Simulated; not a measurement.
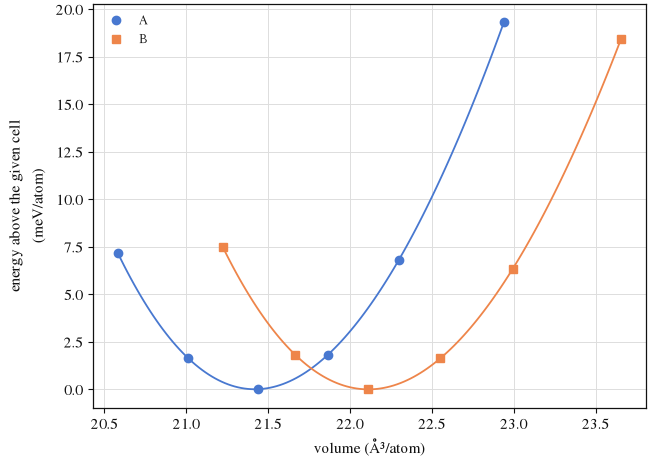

The figure compares two calculations of the energy against volume, each curve from its own zero. The first is for EuAl₂Ge₂, space group P-3m1 (No. 164).

The cell holds 5 atoms.

Method: plane-wave density functional theory, PAW datasets, Gaussian smearing 0.05 eV: equation of state, the given cell scaled in volume with shape and atoms relaxed at each volume (as far as symmetry leaves them free); third-order Birch-Murnaghan fit. Level: r2SCAN, collinear spin. The state reached is ferromagnetic.

PAW set soft_2; wave cutoff 500 eV; k mesh 8×8×4.

In the second, Ge is replaced by Si on all its sites, which gives EuAl₂Si₂ in the same structure.

**Which of A and B is the second calculation, and what did the change do?**

A. The equilibrium volume falls from 22.11 to 21.42 Å³/atom (−3.1 %) and the bulk modulus rises from 62.2 to 65.1 GPa (+4.7 %).

For both, limits of the calculation: not tested for a lower state.

V0 and the bulk modulus come from third-order Birch–Murnaghan fits.

Run times: 12 of the runs behind this (inputs of 5 atoms) took 49 to 67 s of wall time each (median 57 s), on 4 threads of Arm Neoverse V1. Launch command: `dft run input.yaml --threads 4 --pin off --max-ram 7168MiB --backend cpu --events-out ev --progress --plain --runs-dir out`. The hosts were shared, and the program was a development build.
